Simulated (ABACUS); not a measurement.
Electronic-structure run of SiC (part 2 of 2)

SiC (P6₃mc, 4 atoms in the cell); Kohn-Sham DFT of a periodic cell, r2SCAN, SG15 ONCV 1.2 PBE, no spin polarisation (ABACUS 3.10.1); cutoff 1292.54 eV, 6×6×3 k-mesh, fermi-dirac of 0.05 eV. The structure derives from an entry of the Crystallography Open Database.

Geometry of the input (Å; fractional positions):
```
3.0760  0.0000  0.0000
-1.5380  2.6639  0.0000
0.0000  0.0000  5.0480
Si 0.6667  0.3333  0.5000
Si 0.3333  0.6667  0.0000
C  0.6667  0.3333  0.8850
C  0.3333  0.6667  0.3850
```

The program's output, continued
```
 Density error is 0.0606887476958
                          Error Threshold = 0.00449110517789
----------------------------------------------------------
     Energy           Rydberg                 eV
----------------------------------------------------------
 E_KohnSham     -38.5929157250       -525.0835562935
 E_Harris       -39.1518286152       -532.6879562867
 E_Fermi        0.8190661202         11.1439662741
----------------------------------------------------------

 PW ALGORITHM --------------- ION=   1  ELEC=   3--------------------------------

 Density error is 0.00324273757889
                          Error Threshold = 0.000379304673099
----------------------------------------------------------
     Energy           Rydberg                 eV
----------------------------------------------------------
 E_KohnSham     -38.6069172387       -525.2740566603
 E_Harris       -38.5398134043       -524.3610621553
 E_Fermi        0.7968896365         10.8422397337
----------------------------------------------------------

 PW ALGORITHM --------------- ION=   1  ELEC=   4--------------------------------

 Density error is 0.000106411681594
                          Error Threshold = 2.0267109868e-05
----------------------------------------------------------
     Energy           Rydberg                 eV
----------------------------------------------------------
 E_KohnSham     -38.6074848511       -525.2817794231
 E_Harris       -38.5900396243       -525.0444249363
 E_Fermi        0.8038681586         10.9371873978
----------------------------------------------------------

 PW ALGORITHM --------------- ION=   1  ELEC=   5--------------------------------

 Density error is 1.38270364553e-05
                          Error Threshold = 6.65073009965e-07
----------------------------------------------------------
     Energy           Rydberg                 eV
----------------------------------------------------------
 E_KohnSham     -38.6075147254       -525.2821858841
 E_Harris       -38.6132646565       -525.3604177104
 E_Fermi        0.8040876733         10.9401740484
----------------------------------------------------------

 PW ALGORITHM --------------- ION=   1  ELEC=   6--------------------------------

 Density error is 6.85399911146e-08
                          Error Threshold = 8.64189778455e-08
----------------------------------------------------------
     Energy           Rydberg                 eV
----------------------------------------------------------
 E_KohnSham     -38.6075170931       -525.2822180992
 E_Harris       -38.6081440457       -525.2907482263
 E_Fermi        0.8041905903         10.9415743056
----------------------------------------------------------

 PW ALGORITHM --------------- ION=   1  ELEC=   7--------------------------------

 Density error is 1.1425462264e-08
                          Error Threshold = 4.28374944466e-10
----------------------------------------------------------
     Energy           Rydberg                 eV
----------------------------------------------------------
 E_KohnSham     -38.6075171773       -525.2822192443
 E_Harris       -38.6072608303       -525.2787314647
 E_Fermi        0.8041817023         10.9414533784
----------------------------------------------------------

 PW ALGORITHM --------------- ION=   1  ELEC=   8--------------------------------

 Density error is 7.2475741594e-10
                          Error Threshold = 7.14091391498e-11
----------------------------------------------------------
     Energy           Rydberg                 eV
----------------------------------------------------------
 E_KohnSham     -38.6075171801       -525.2822192824
 E_KS(sigma->0) -38.6075171801       -525.2822192824
 E_Harris       -38.6075585747       -525.2827824851
 E_band         3.6935548832         50.2533922872
 E_one_elec     10.5630990286        143.7183353267
 E_Hartree      4.8190086299         65.5659760772
 E_xc           -12.2004356328       -165.9954426889
 E_Ewald        -41.7891892057       -568.5710879973
 E_entropy(-TS) -0.0000000000        -0.0000000000
 E_descf        0.0000000000         0.0000000000
 E_exx          0.0000000000         0.0000000000
 E_Fermi        0.8041864358         10.9415177812
----------------------------------------------------------

 charge density convergence is achieved
 final etot is -525.28221928 eV
 EFERMI = 10.941517781 eV

 STATE ENERGY(eV) AND OCCUPATIONS    NSPIN == 1
 1/4 kpoint (Cartesian) = 0.0000 0.0000 0.0000 (4307 pws)
       1       -6.95816      0.0185185
       2       -3.40037      0.0185185
       3       0.643208      0.0185185
       4        8.04180      0.0185185
       5        8.04180      0.0185185
       6        9.40336      0.0185185
       7        9.40336      0.0185185
       8        9.70437      0.0185185
       9        14.7061    3.70273e-35
      10        16.0690    5.37880e-47
      11        16.6882    2.25052e-52
      12        16.6882    2.25052e-52
      13        17.7493    1.36892e-61
      14        19.0044    1.71557e-72
      15        19.0044    1.71557e-72
      16        21.7509        0.00000
      17        21.7509        0.00000
      18        22.0006        0.00000

 2/4 kpoint (Cartesian) = -0.054183 0.031283 0.0000 (4359 pws)
       1       -6.46067       0.111111
       2       -2.98267       0.111111
       3        1.09472       0.111111
       4        5.79720       0.111111
       5        7.33361       0.111111
       6        7.72757       0.111111
       7        9.08527       0.111111
       8        9.31330       0.111111
       9        14.8489    1.27889e-35
      10        16.6704    1.92915e-51
      11        17.2034    4.52626e-56
      12        17.3271    3.81364e-57
      13        17.6345    8.15280e-60
      14        19.3367    1.33562e-74
      15        19.6541    2.33786e-77
      16        20.1159    2.28100e-81
      17        21.3366        0.00000
      18        21.6306        0.00000

 3/4 kpoint (Cartesian) = -0.10837 0.062565 0.0000 (4344 pws)
       1       -5.04517       0.111111
       2       -1.99663       0.111111
       3        1.81575       0.111111
       4        3.10713       0.111111
       5        4.77575       0.111111
       6        6.34930       0.111111
       7        7.86636       0.111111
       8        8.42028       0.111111
       9        13.2934    4.14527e-22
      10        15.0281    3.54934e-37
      11        17.1416    1.55750e-55
      12        17.7672    5.73323e-61
      13        18.5984    3.45554e-68
      14        20.1728    7.31235e-82
      15        21.1585        0.00000
      16        22.4265        0.00000
      17        22.5678        0.00000
      18        24.1285        0.00000

 4/4 kpoint (Cartesian) = 0.16255 0.28154 0.0000 (4362 pws)
       1       -3.55553      0.0555556
       2       -2.04134      0.0555556
       3        1.27498      0.0555556
       4        2.79002      0.0555556
       5        4.03465      0.0555556
       6        5.96256      0.0555556
       7        6.34792      0.0555556
       8        8.11830      0.0555556
       9        12.6686    5.53938e-17
      10        14.3482    1.42866e-31
      11        16.8840    1.34466e-53
      12        17.4333    2.28038e-58
      13        20.0482    4.42077e-81
      14        20.3998    3.90114e-84
      15        20.7084    8.13429e-87
      16        22.9449        0.00000
      17        24.5604        0.00000
      18        26.7054        0.00000

------------------------------------------------------------------------------------------
 TOTAL-FORCE (eV/Angstrom)
------------------------------------------------------------------------------------------
                       Si1         0.0000000000         0.0000000000         0.7666375457
                       Si2         0.0000000000         0.0000000000         0.7666375457
                        C1         0.0000000000         0.0000000000        -0.7666375457
                        C2         0.0000000000         0.0000000000        -0.7666375457
------------------------------------------------------------------------------------------

----------------------------------------------------------------
 TOTAL-STRESS (KBAR)
----------------------------------------------------------------
        29.1479486705         0.0000000000         0.0000000000
         0.0000000000        29.1479486714         0.0000000000
         0.0000000000         0.0000000000       -10.6810935162
----------------------------------------------------------------
 TOTAL-PRESSURE: 15.871601 KBAR

 --------------------------------------------
 !FINAL_ETOT_IS -525.2822192824149852 eV
 --------------------------------------------
```

Standard output
```
ABACUS v3.10.1

               Atomic-orbital Based Ab-initio Computation at UStc

 dft_functional readin is: MGGA_X_R2SCAN+MGGA_C_R2SCAN
 dft_functional in pseudopot file is: PBE
 Please make sure this is what you need
 dft_functional readin is: MGGA_X_R2SCAN+MGGA_C_R2SCAN
 dft_functional in pseudopot file is: PBE
 Please make sure this is what you need
 UNIFORM GRID DIM        : 40 * 40 * 60
 UNIFORM GRID DIM(BIG)   : 40 * 40 * 60
func,idMGGA_X_R2SCAN 497
func,idMGGA_C_R2SCAN 498
 ---------------------------------------------------------
 Self-consistent calculations for electrons
 ---------------------------------------------------------
 SPIN    KPOINTS         PROCESSORS  THREADS
 1       14              4           4
 ---------------------------------------------------------
 Use plane wave basis
 ---------------------------------------------------------
 ELEMENT NATOM       XC
 Si      2
 C       2
 ---------------------------------------------------------
 Initial plane wave basis and FFT box
 ---------------------------------------------------------
 -------------------------------------------
 SELF-CONSISTENT :
 -------------------------------------------
 START CHARGE      : atomic
 ITER       ETOT/eV          EDIFF/eV         DRHO         DKIN
 DA1     -5.22715418e+02   0.00000000e+00   7.1858e-01   1.7870e-01
 DA2     -5.25083556e+02  -2.36813842e+00   6.0689e-02   9.6181e-02
 DA3     -5.25274057e+02  -1.90500367e-01   3.2427e-03   1.2601e-02
 DA4     -5.25281779e+02  -7.72276276e-03   1.0641e-04   2.9788e-03
 DA5     -5.25282186e+02  -4.06460997e-04   1.3827e-05   8.2350e-04
 DA6     -5.25282218e+02  -3.22151468e-05   6.8540e-08   6.7381e-05
 DA7     -5.25282219e+02  -1.14510862e-06   1.1425e-08   3.3279e-05
 DA8     -5.25282219e+02  -3.80754626e-08   7.2476e-10   3.4443e-05
----------------------------------------------------------------
 TOTAL-STRESS (KBAR)
----------------------------------------------------------------
        29.1479486705         0.0000000000         0.0000000000
         0.0000000000        29.1479486714         0.0000000000
         0.0000000000         0.0000000000       -10.6810935162
----------------------------------------------------------------
 TOTAL-PRESSURE: 15.871601 KBAR
```

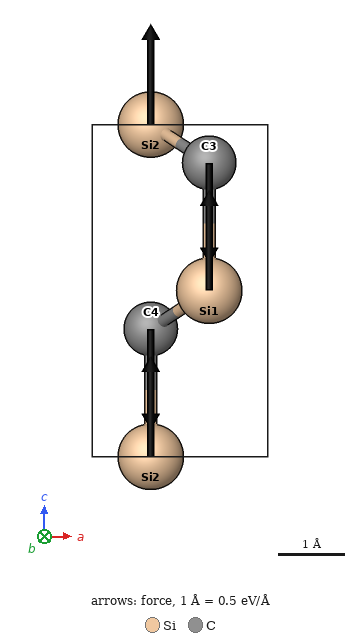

Figure 1. Forces on the atoms as black arrows (ball-and-stick view of the cell of the calculation, along the b axis; atoms are numbered from 1 in the order of the input). The largest act on Si1, Si2 (0.77 eV/Å); C3, C4 (0.77 eV/Å). The geometry is not a stationary point of this energy.
